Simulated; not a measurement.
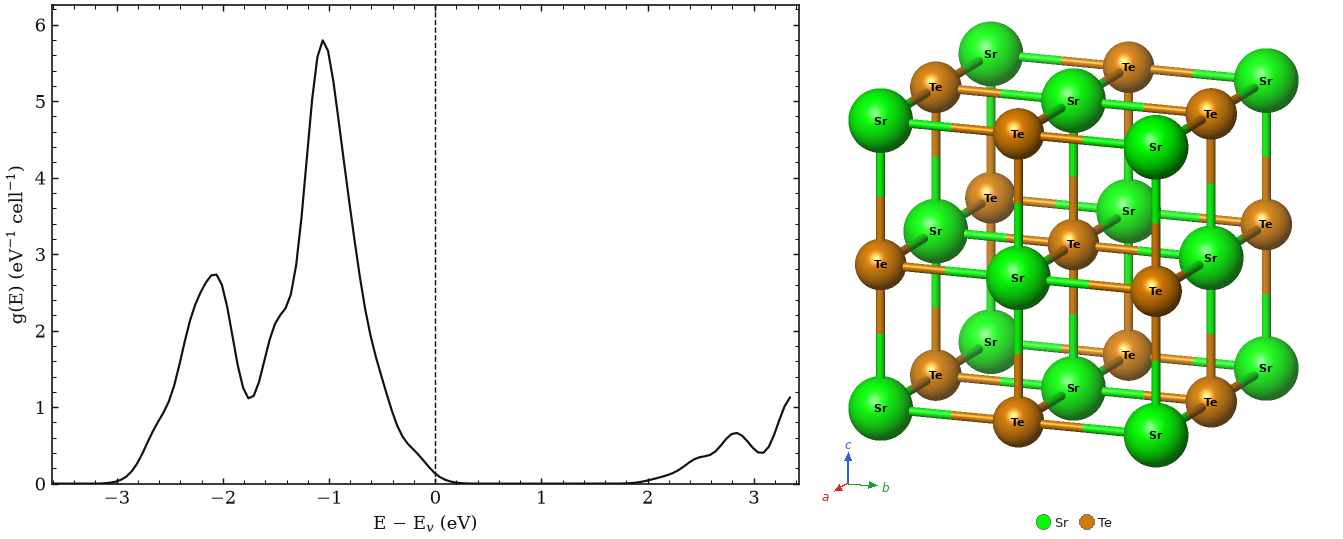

Density of states, beside the structure. Energies are counted from the top of the valence band. The curve is built from the levels of the k mesh with Gaussians 0.3 eV wide, which also blur the band edges.

System: SrTe, space group Fm-3m (No. 225), 2 atoms in the cell.

```cif
data_structure
_symmetry_space_group_name_H-M 'Fm-3m'
_symmetry_Int_Tables_number 225
_cell_length_a 6.6668
_cell_length_b 6.6668
_cell_length_c 6.6668
_cell_angle_alpha 90.000
_cell_angle_beta 90.000
_cell_angle_gamma 90.000
_cell_volume 296.32
loop_
_atom_site_label
_atom_site_type_symbol
_atom_site_symmetry_multiplicity
_atom_site_Wyckoff_symbol
_atom_site_fract_x
_atom_site_fract_y
_atom_site_fract_z
_atom_site_occupancy
Sr1 Sr 4 a 0.00000 0.00000 0.00000 1
Te1 Te 4 b 0.50000 0.00000 0.00000 1
```

DFT, r2SCAN+rVV10, plane waves, PAW, no spin polarisation, 8×8×8 k mesh, Fermi-Dirac smearing of 0.03 eV.

Metal or insulator, going by the density of states?

There is a gap; over the k points computed it is 2.08 eV (indirect; the smallest direct gap is 2.84 eV).

Where is the tallest peak of the filled states in the window?

Within the window shown, the tallest peak of the filled states lies 1.1 eV under the valence-band top, at about 5.8 states per eV and cell.

How wide is the upper valence band?

The upper group of valence states starts about 2.8 eV under the valence-band top, with a gap beneath it; it holds about 6 electrons a cell.

Spin-orbit coupling is left out, which matters for Te.

Timing: the r2SCAN+rVV10 single point behind this (2 atoms in its input) took 6.2 s (wall time) on 2 threads of Arm Neoverse V2. Command: `dft run input.yaml --threads 2 --pin off --max-ram 2211MiB --backend cpu --events-out ev --progress --plain --runs-dir out`. The host was shared, and the program was a development build.
